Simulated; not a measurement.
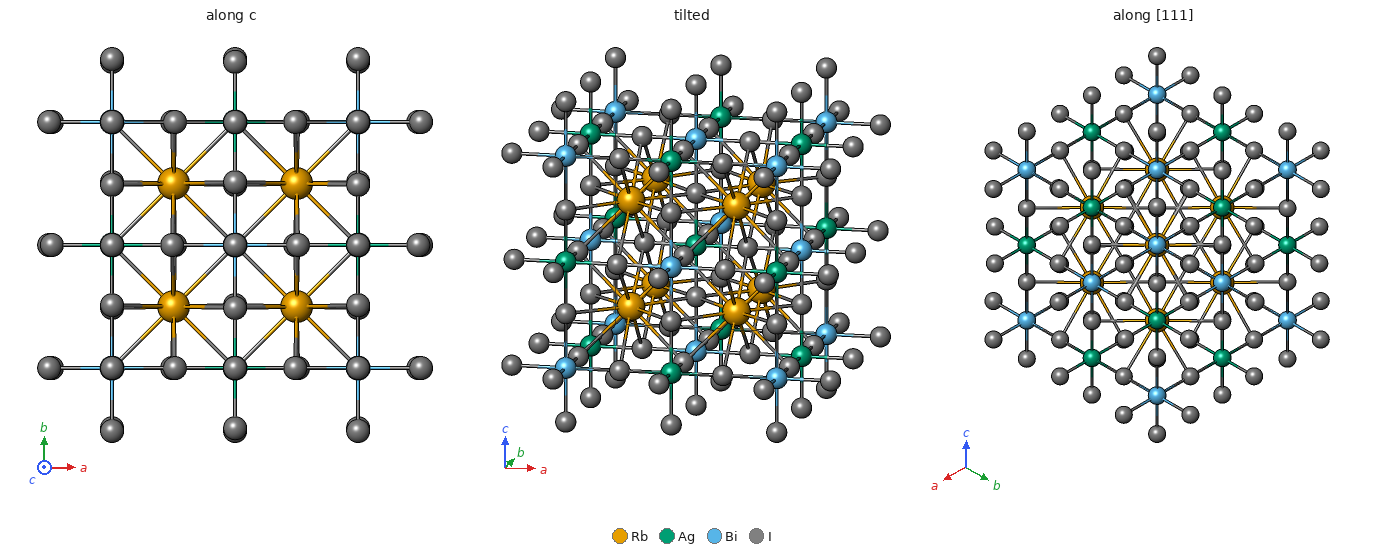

Drawn in the ball-and-stick manner and seen along the c axis, slightly off an axis and along [111]. One conventional unit cell is framed, with atoms on its boundary repeated. Some neighbours outside the box are added.

What is this?

- The material is Rb₂AgBiI₆.
- It belongs to space group Fm-3m (No. 225) and has a face-centred cubic lattice.
- The prototype is double perovskite (elpasolite, K₂NaAlF₆ type).
- One cell contains 8 Rb, 4 Ag, 4 Bi, 24 I, 40 atoms in all.
- Each Rb is bonded to twelve I in a cuboctahedral arrangement. Ag bonds to six I in an octahedral arrangement. Bi is linked to six I in an octahedral arrangement. Each I atom has four Rb, one Ag and one Bi in a distorted octahedral arrangement around it.
- The bonds build a three-dimensional framework.

It goes back to a structure listed in the Materials Project. Earlier steps of the study may have refined or changed the cell and positions. It went into a calculation with the program.

Cost: the PBEsol phonon run behind this needed 52 s of wall time on 2 threads of AMD EPYC 9R45 (Zen 5), with a peak memory of 1.4 GiB. The host was shared, so the time is rough. The program was a development build.
